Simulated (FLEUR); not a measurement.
System: MgSi, space group P4/mmm (No. 123).

Structure:
```yaml
crystal:
  lattice:
    - [2.90839, 0.00000, 0.00000]
    - [0.00000, 2.90839, 0.00000]
    - [0.00000, 0.00000, 4.10343]
  atoms:
    - { symbol: Si, position: [0.50000, 0.50000, 0.50000] }
    - { symbol: Mg, position: [0.00000, 0.00000, 0.00000] }
```

How it was computed, with FLEUR MaX-R8.1 (later development tree): all-electron LAPW DFT, no spin polarisation; energies at scaled volumes of the given cell, shape and fractions fixed, counted from the fit's minimum, third-order Birch-Murnaghan fit. Level: SCAN.

k mesh 9×9×7; occupations Fermi–Dirac; smearing width 0.05 eV; potentials all electron; program settings basis FLAPW, kmax 4.1 1/bohr.

Describe the result: the energy against volume. The volume takes the values 16.31, 16.66, 17.35, 18.05, 18.40 Å³/atom.

A third-order Birch–Murnaghan fit gives V0 = 17.09 Å³/atom, B0 = 65.4 GPa and B′ = 3.9. The energy is 7.79 meV/atom at volume 16.31 Å³/atom and 18.02 meV/atom at 18.40 Å³/atom; the lowest computed point is at volume 17.35 Å³/atom (0.80 meV/atom), and no other minimum shows.

| volume (Å³/atom) | energy (meV/atom) |
| --- | --- |
| 16.31 | 7.79 |
| 16.66 | 2.31 |
| 17.35 | 0.80 |
| 18.05 | 10.03 |
| 18.40 | 18.02 |

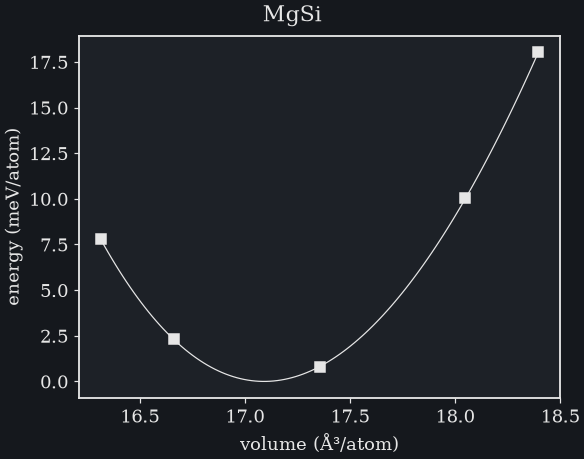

Keep in mind: the atomic fractions, and in a volume scan the shape, are frozen while scaling, which makes layered, chain and framework solids too stiff.
